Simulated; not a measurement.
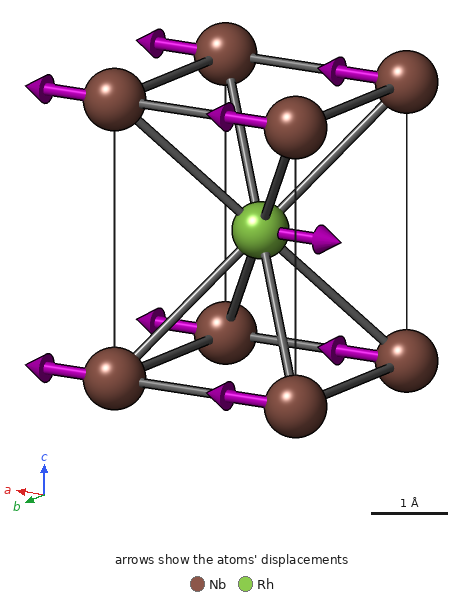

One vibrational mode of solid NbRh at the zone centre. Displacements are drawn as purple arrows; their common scale and sign are arbitrary. The picture is a ball-and-stick view of the cell of the calculation, seen from a free direction.

Theory: DFT LDA, scalar-relativistic, plane waves, PAW.

Input
```yaml
crystal:
  lattice:
    - [2.8086316043, 0.0, 0.0]
    - [0.0, 2.8086316043, 0.0]
    - [0.0, 0.0, 3.8123637045]
  atoms:
    - { symbol: Nb, position: [0.0, 0.0, 0.0] }
    - { symbol: Rh, position: [0.5, 0.5, 0.5] }
basis:
  ecutwfc: 420
kpoints:
  mp_grid: { grid: [14, 14, 12] }
hamiltonian:
  xc: lda
scf:
  occupations: { method: fermi_dirac, width: 0.15 }
output:
  eigenvalues: true
phonons:
  method: dfpt
  eigenvectors: true
```

Launched with:
```bash
dft run input.yaml --threads 1 --pin off --max-ram 3072MiB --backend cpu --events-out ev --progress --plain --runs-dir out
```

The frequencies depend somewhat on the k-mesh and the smearing.

> Give the symmetry, activity and frequency of this mode.

This is the E_u mode (doubly degenerate; one member of the set is drawn) at 19.6 meV, the lowest optical level, infrared-active by symmetry. The Nb sublattice moves against the Rh sublattice, along a; the kinetic energy is shared as Nb 53 %, Rh 47 %. The crystal is a metal, so free carriers screen the infrared response.

Cost: the LDA phonon run behind this took 78 s of wall time on one thread of Arm Neoverse V2, with a peak memory of 0.98 GiB. The host was shared, and the program was a development build.
